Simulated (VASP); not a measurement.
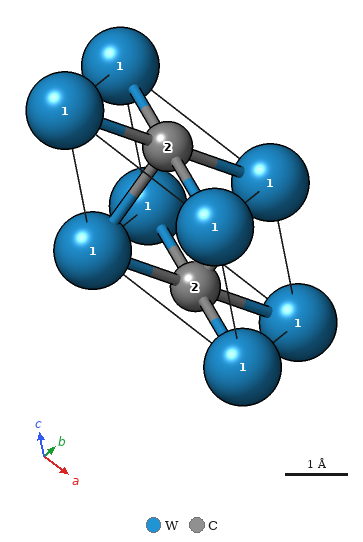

Figure 1. The starting structure (ball-and-stick view of the reduced cell, seen slightly off an axis; atoms are numbered from 1 in the order of the input). Near neighbours in the crystal (not all of them lie inside the picture): W has 6 C at 2.19 to 2.24 Å; C has 6 W at 2.19 to 2.24 Å.

**WC: geometry relaxation**

WC (I4/mmm, 2 atoms in the cell), computed with Kohn-Sham DFT of a periodic cell, PBE, VASP PAW PBE potentials, recommended, no spin polarisation (VASP 6.6.1).

The structure derives from a Materials Project entry. It belongs to a series of runs on one base structure; here: strain = 0.02.

**INCAR**
```
SYSTEM = WC
PREC = Accurate ; ENCUT = 520
EDIFF = 1E-6 ; ISMEAR = -1
SIGMA = 0.05 ; LREAL = .FALSE.
LASPH = .TRUE. ; NELM = 100
ALGO = Fast ; ISIF = 2
LWAVE = .FALSE. ; LCHARG = .FALSE.
GGA = PE ; IBRION = 2
NSW = 40 ; EDIFFG = -0.01
```

**KPOINTS**
```
Automatic mesh
0
G
  10 10 10
  0 0 0
```

**POSCAR**
```
WC
1.0
    0.0000000000      2.1926840000      2.1926840000
    2.2365376800      0.0000000000      2.1926840000
    2.2365376800      2.1926840000      0.0000000000
W C
1 1
Direct
    0.0000000000      0.0000000000      0.0000000000
    0.5000000000      0.5000000000      0.5000000000
```

Run on 1 thread of Intel Xeon (Sapphire Rapids), 192 GiB of memory available, shared host.

Launch command:
```bash
cat potpaw_PBE.64/W_sv/POTCAR potpaw_PBE.64/C/POTCAR > POTCAR
mpirun -np 1 vasp_std > vasp.out
```

**OSZICAR**
```
N       E                     dE             d eps       ncg     rms          rms(c)
DAV:   1     0.109783082793E+03    0.10978E+03   -0.98989E+03  2660   0.154E+03
DAV:   2    -0.208028411764E+02   -0.13059E+03   -0.12660E+03  2972   0.377E+02
DAV:   3    -0.249997410528E+02   -0.41969E+01   -0.40862E+01  3271   0.608E+01
DAV:   4    -0.250429348994E+02   -0.43194E-01   -0.43174E-01  2882   0.656E+00
DAV:   5    -0.250433183640E+02   -0.38346E-03   -0.38344E-03  3190   0.630E-01    0.295E+01
RMM:   6    -0.215542460845E+02    0.34891E+01   -0.10115E+01  2941   0.227E+01    0.806E+00
RMM:   7    -0.215659185067E+02   -0.11672E-01   -0.96083E-01  2842   0.713E+00    0.534E+00
RMM:   8    -0.215538116120E+02    0.12107E-01   -0.13083E-01  2808   0.250E+00    0.861E-01
RMM:   9    -0.215538721024E+02   -0.60490E-04   -0.57885E-02  2924   0.141E+00    0.249E-01
RMM:  10    -0.215527808765E+02    0.10912E-02   -0.78248E-03  2825   0.777E-01    0.935E-02
RMM:  11    -0.215527899479E+02   -0.90714E-05   -0.21612E-03  3002   0.331E-01    0.509E-02
RMM:  12    -0.215527484420E+02    0.41506E-04   -0.23808E-04  2937   0.152E-01    0.193E-02
RMM:  13    -0.215527464201E+02    0.20220E-05   -0.65777E-05  2828   0.667E-02    0.117E-02
RMM:  14    -0.215527469347E+02   -0.51461E-06   -0.86564E-06  2414   0.288E-02
   1 F= -.21552747E+02 E0= -.21549862E+02  d E =-.215527E+02
```

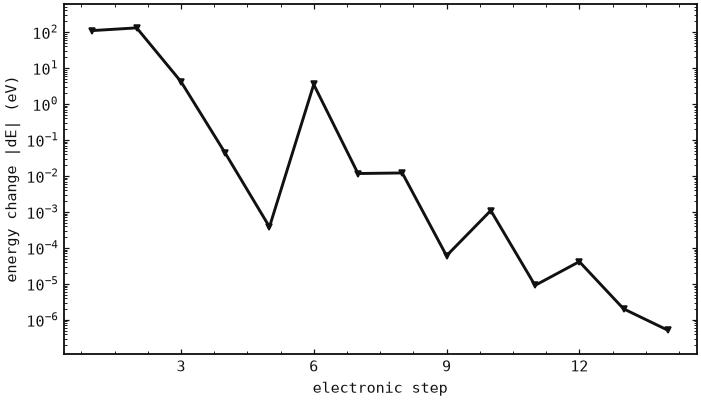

Figure 2. Convergence of the self-consistent field: energy change |dE| against the electronic step. It takes 14 electronic steps. The density is held fixed in the first few steps, and dE rises again when its update begins.

**Parts of OUTCAR**
```
SYSTEM = WC
   PREC = Accurate
   ENCUT = 520
   EDIFF = 1E-6
   ISMEAR = -1
   LREAL = .FALSE.
   LASPH = .TRUE.
   NELM = 100
   ISIF = 2
   GGA = PE
   IBRION = 2
   NSW = 40
   EDIFFG = -0.01

 ion  position               nearest neighbor table
   1  0.000  0.000  0.000-   2 2.19   2 2.19   2 2.19   2 2.19   2 2.24   2 2.24
   2  0.500  0.500  0.500-   1 2.19   1 2.19   1 2.19   1 2.19   1 2.24   1 2.24

  LATTYP: Found a body centered tetragonal cell.
 ALAT       =     3.1009234508
 C/A-ratio  =     1.4424978336

  Lattice vectors:

 A1 = (   2.2365376800,   0.0000000000,   2.1926840000)
 A2 = (   2.2365376800,   0.0000000000,  -2.1926840000)
 A3 = (  -2.2365376800,   2.1926840000,   0.0000000000)

Analysis of symmetry for initial positions (statically):
=====================================================================
 Subroutine PRICEL returns:
 Original cell was already a primitive cell.

 Routine SETGRP: Setting up the symmetry group for a
 body centered tetragonal supercell.

 Subroutine GETGRP returns: Found 16 space group operations
 (whereof 16 operations were pure point group operations)
 out of a pool of 16 trial point group operations.

The static configuration has the point symmetry D_4h.

Analysis of symmetry for dynamics (positions and initial velocities):
=====================================================================
 Subroutine PRICEL returns:
 Original cell was already a primitive cell.

 Routine SETGRP: Setting up the symmetry group for a
 body centered tetragonal supercell.

 Subroutine GETGRP returns: Found 16 space group operations
 (whereof 16 operations were pure point group operations)
 out of a pool of 16 trial point group operations.

The dynamic configuration has the point symmetry D_4h.

 Subroutine INISYM returns: Found 16 space group operations
 (whereof 16 operations are pure point group operations),
 and found     1 'primitive' translations

----------------------------------------------------------------------------------------

                                     Primitive cell

  volume of cell :      21.5059

  direct lattice vectors                    reciprocal lattice vectors
     0.000000000  2.192684000  2.192684000    -0.223559837  0.228031034  0.228031034
     2.236537680  0.000000000  2.192684000     0.223559837 -0.228031034  0.228031034
     2.236537680  2.192684000  0.000000000     0.223559837  0.228031034 -0.228031034

  length of vectors
     3.100923451  3.132086193  3.132086193     0.392396873  0.392396873  0.392396873

  position of ions in fractional coordinates (direct lattice)
     0.000000000  0.000000000  0.000000000
     0.500000000  0.500000000  0.500000000

  ion indices of the primitive-cell ions
   primitive index   ion index
                 1           1
                 2           2

----------------------------------------------------------------------------------------

 KPOINTS: Automatic mesh

Automatic generation of k-mesh.
 Grid dimensions read from file:
 generate k-points for:   10   10   10

 Generating k-lattice:

  Cartesian coordinates                     Fractional coordinates (reciprocal lattice)
    -0.022355984  0.022803103  0.022803103     0.100000000  0.000000000  0.000000000
     0.022355984 -0.022803103  0.022803103     0.000000000  0.100000000  0.000000000
     0.022355984  0.022803103 -0.022803103     0.000000000  0.000000000  0.100000000

  Length of vectors
     0.039239687  0.039239687  0.039239687

  Shift w.r.t. Gamma in fractional coordinates (k-lattice)
     0.000000000  0.000000000  0.000000000

 Subroutine IBZKPT returns following result:
 ===========================================

 Found    102 irreducible k-points:

 Following reciprocal coordinates:
            Coordinates               Weight
  0.000000  0.000000  0.000000      1.000000
  0.100000  0.000000  0.000000      8.000000
  0.200000  0.000000  0.000000      8.000000
  0.300000  0.000000  0.000000      8.000000
  0.400000  0.000000  0.000000      8.000000
  0.500000  0.000000  0.000000      4.000000
  0.100000  0.100000  0.000000      4.000000
  0.200000  0.100000  0.000000     16.000000
  0.300000  0.100000  0.000000     16.000000
  0.400000  0.100000  0.000000     16.000000
  0.500000  0.100000  0.000000     16.000000
 -0.400000  0.100000  0.000000     16.000000
 -0.300000  0.100000  0.000000     16.000000
 -0.200000  0.100000 -0.000000     16.000000
 -0.100000  0.100000 -0.000000      8.000000
  0.200000  0.200000  0.000000      4.000000
  0.300000  0.200000 -0.000000     16.000000
  0.400000  0.200000  0.000000     16.000000
  0.500000  0.200000  0.000000     16.000000
 -0.400000  0.200000  0.000000     16.000000
 -0.300000  0.200000  0.000000     16.000000
 -0.200000  0.200000 -0.000000      8.000000
  0.300000  0.300000  0.000000      4.000000
  0.400000  0.300000  0.000000     16.000000
 [... further k-points ...]
   k-points           NKPTS =    102   k-points in BZ     NKDIM =    102   number of bands    NBANDS=     13
   number of dos      NEDOS =    301   number of ions     NIONS =      2
   total plane-waves  NPLWV =  13824
   dimension x,y,z NGX =    24 NGY =   24 NGZ =   24
   dimension x,y,z NGXF=    48 NGYF=   48 NGZF=   48
   ions per type =               1   1
   NGX,Y,Z   is equivalent  to a cutoff of  12.87, 12.74, 12.74 a.u.
   NGXF,Y,Z  is equivalent  to a cutoff of  25.73, 25.48, 25.48 a.u.
 SYSTEM =  WC
   PREC   = accura    normal or accurate (medium, high low for compatibility)
   ISTART =      0    job   : 0-new  1-cont  2-samecut
   ICHARG =      2    charge: 1-file 2-atom 10-const
   ISPIN  =      1    spin polarized calculation?
   LNONCOLLINEAR =      F non collinear calculations
   LSORBIT =      F    spin-orbit coupling
   LASPH  =      T    aspherical Exc in radial PAW
   ENCUT  =  520.0 eV  38.22 Ry    6.18 a.u.   5.77  5.82  5.82*2*pi/ulx,y,z
   NELM   =    100;   NELMIN=  2; NELMDL= -5     # of ELM steps
   EDIFF  = 0.1E-05   stopping-criterion for ELM
   LREAL  =      F    real-space projection
   EDIFFG = -.1E-01   stopping-criterion for IOM
   NSW    =     40    number of steps for IOM
   IBRION =      2    ionic relax: 0-MD 1-quasi-New 2-CG
   NFREE  =      1    steps in history (QN), initial steepest desc. (CG)
   ISIF   =      2    stress and relaxation
   ISYM   =      2    0-nonsym 1-usesym 2-fastsym
   POTIM  = 0.5000    time-step for ionic-motion
   TEBEG  =    0.0;   TEEND  =   0.0 temperature during run
   PSTRESS=    0.0 pullay stress
   NELECT =      18.0000    total number of electrons
   NUPDOWN=      -1.0000    fix difference up-down
   EMIN   =  10.00;   EMAX   =-10.00  energy-range for DOS
   EFERMI =   0.00;   METHOD = LEGACY
   ISMEAR =    -1;   SIGMA  =   0.05  broadening in eV -4-tet -1-fermi 0-gaus
   EFERMI_NEDOS =   21; number of points for ismear=-14 and -15
   IALGO  =     68    algorithm
   IMIX   =      4    mixing-type and parameters
     AMIX     =   0.40;   BMIX     =  1.00
     AMIX_MAG =   1.60;   BMIX_MAG =  1.00
  volume/ion in A,a.u.               =      10.75        72.56
  Fermi-wavevector in a.u.,A,eV,Ry     =   1.542812  2.915491 32.385507  2.380268
  Thomas-Fermi vector in A             =   2.648563
   LORBIT       =      0    0 simple, 1 ext, 2 COOP (PROOUT), +10 PAW based schemes
   GGA     = PE    functional components
   LHFCALC =     F    Hartree Fock is set to
   AEXX    =    0.0000 exact exchange contribution
   IVDW    =     0    specifies the selected vdW correction
   LEPSILON=     F    determine dielectric tensor
   LRPA    =     F    only Hartree local field effects (RPA)
 conjugate gradient relaxation of ions
 non-spin polarized calculation
 RMM-DIIS sequential band-by-band and
  energy-cutoff  :      520.00
  volume of cell :       21.51
 maximum number of plane-waves:       592
   NGX = 11   NGY = 11   NGZ = 11

 number of electron      18.0000003 magnetization

 Free energy of the ion-electron system (eV)
  ---------------------------------------------------
  ext. energy  EPLUGINS =         0.00000000
  ---------------------------------------------------
  free energy    TOTEN  =       -21.55274693 eV

  energy without entropy =      -21.54697784  energy(sigma->0) =      -21.54986239

 E-fermi :  12.1202     XC(G=0): -13.6039     alpha+bet :-18.0922

 val. band max:       12.0752007898   @ k =   0.2000   0.3000   0.1000
 cond. band min:      12.1422077524   @ k =   0.4000  -0.3000   0.2000
 fundamental gap:      0.0670069626
 Fermi energy:        12.1201929257

 k-point     1 :       0.0000    0.0000    0.0000
  band No.  band energies     occupation
      1     -63.3476      2.00000
      2     -27.3490      2.00000
      3     -27.3407      2.00000
      4     -27.3407      2.00000
      5      -3.5310      2.00000
      6       9.2782      2.00000
      7       9.5105      2.00000
      8       9.5105      2.00000
      9      11.0180      2.00000
     10      11.0296      2.00000
     11      11.0967      2.00000
     12      11.0967      2.00000
     13      11.2739      2.00000

 k-point     2 :       0.1000    0.0000    0.0000
  band No.  band energies     occupation
      1     -63.3444      2.00000
      2     -27.3975      2.00000
      3     -27.3528      2.00000
      4     -27.3457      2.00000
      5      -3.2597      2.00000
      6       8.5218      2.00000
      7       8.8976      2.00000
      8       9.0457      2.00000
      9       9.9935      2.00000
     10      10.0634      2.00000
     11      11.4171      2.00000
     12      13.0813      0.00000
     13      13.3018      0.00000

 k-point     3 :       0.2000    0.0000    0.0000
  band No.  band energies     occupation
      1     -63.3361      2.00000
      2     -27.5360      2.00000
      3     -27.3705      2.00000
      4     -27.3587      2.00000
      5      -2.4914      2.00000
      6       6.8746      2.00000
      7       7.5663      2.00000
      8       7.6567      2.00000
      9      10.5817      2.00000
     10      10.6298      2.00000
     11      11.8614      1.98877
     12      15.3478      0.00000
     13      15.6364      0.00000

 k-point     4 :       0.3000    0.0000    0.0000
  band No.  band energies     occupation
      1     -63.3258      2.00000
      2     -27.7032      2.00000
      3     -27.3919      2.00000
      4     -27.3747      2.00000
      5      -1.3497      2.00000
      6       5.1376      2.00000
      7       6.5125      2.00000
      8       6.5703      2.00000
      9      11.5986      1.99994
     10      11.6151      1.99992
     11      12.4871      0.00130
     12      17.6120      0.00000
     13      17.9734      0.00000

 k-point     5 :       0.4000    0.0000    0.0000
  band No.  band energies     occupation
      1     -63.3175      2.00000
      2     -27.8352      2.00000
      3     -27.4092      2.00000
      4     -27.3877      2.00000
      5      -0.0186      2.00000
      6       3.5149      2.00000
      7       5.8631      2.00000
      8       5.9028      2.00000
      9      12.5843      0.00019
     10      12.6844      0.00003
     11      13.4992      0.00000
     12      18.3346      0.00000
     13      19.5315      0.00000

 [... the levels of 18 k-points are left out ...]

 k-point    24 :       0.4000    0.3000    0.0000
  band No.  band energies     occupation
      1     -63.3111      2.00000
      2     -27.7425      2.00000
      3     -27.5132      2.00000
      4     -27.4956      2.00000
      5      -1.0921      2.00000
      6       5.1501      2.00000
      7       6.7334      2.00000
      8       8.4629      2.00000
      9       9.3183      2.00000
     10      13.0718      0.00000
     11      14.5053      0.00000
     12      14.8089      0.00000
     13      18.2545      0.00000

 [... further k-points ...]

------------------------ aborting loop because EDIFF is reached ----------------------------------------

  FORCE on cell =-STRESS in cart. coord.  units (eV):
  Direction    XX          YY          ZZ          XY          YZ          ZX
  --------------------------------------------------------------------------------------
  -------------------------------------------------------------------------------------
  Total       -1.8284296     -0.5379963     -0.5379963      0.0000000      0.0000000      0.0000000
  in kB     -136.2167479    -40.0803534    -40.0803534      0.0000000      0.0000000      0.0000000
  external PRESSURE =     -72.1258182 kB  Pullay stress =       0.0000000 kB

 VOLUME and BASIS-vectors are now :
 -----------------------------------------------------------------------------
  energy-cutoff  :      520.00
  volume of cell :       21.51
      direct lattice vectors                 reciprocal lattice vectors
     0.000000000  2.192684000  2.192684000    -0.223559837  0.228031034  0.228031034
     2.236537680  0.000000000  2.192684000     0.223559837 -0.228031034  0.228031034
     2.236537680  2.192684000  0.000000000     0.223559837  0.228031034 -0.228031034

 POSITION                                       TOTAL-FORCE (eV/Angst)
 -----------------------------------------------------------------------------------
      0.00000      0.00000      0.00000        -0.000000     -0.000000      0.000000
      2.23654      2.19268      2.19268         0.000000      0.000000     -0.000000
 -----------------------------------------------------------------------------------
    total drift:                                0.000000     -0.000000     -0.000000

  FREE ENERGIE OF THE ION-ELECTRON SYSTEM (eV)
  ---------------------------------------------------
  free  energy   TOTEN  =       -21.5527469347 eV

  energy  without entropy=      -21.5469778426  energy(sigma->0) =      -21.54986239

 reached required accuracy - stopping structural energy minimisation
```

**CONTCAR**
```
WC
   1.00000000000000
     0.0000000000000000    2.1926839999999999    2.1926839999999999
     2.2365376800000001    0.0000000000000000    2.1926839999999999
     2.2365376800000001    2.1926839999999999    0.0000000000000000
  W               C
     1     1
Direct
     0.0000000000000000    0.0000000000000000    0.0000000000000000
     0.5000000000000000    0.5000000000000000    0.5000000000000000

  0.00000000E+00  0.00000000E+00  0.00000000E+00
  0.00000000E+00  0.00000000E+00  0.00000000E+00
```

**Summary**

```json
{"quantity": "outcome", "value": "converged"}
{"quantity": "space group (tolerance 0.01 Å)", "value": "I4/mmm (139)"}
{"quantity": "electrons treated", "value": "18"}
{"quantity": "free energy", "value": "−21.5527 eV"}
{"quantity": "Fermi energy", "value": "12.120 eV"}
{"quantity": "gap on the k-point mesh", "value": "none (metallic)"}
{"quantity": "pressure", "value": "−7.21 GPa"}
{"quantity": "final volume", "value": "21.51 Å³"}
{"quantity": "largest force (length of the vector)", "value": "under 0.001 eV/Å"}
{"quantity": "wall time", "value": "14 s"}
{"quantity": "peak memory", "value": "0.15 GiB"}
```

Spin–orbit coupling is left out, which matters for W.
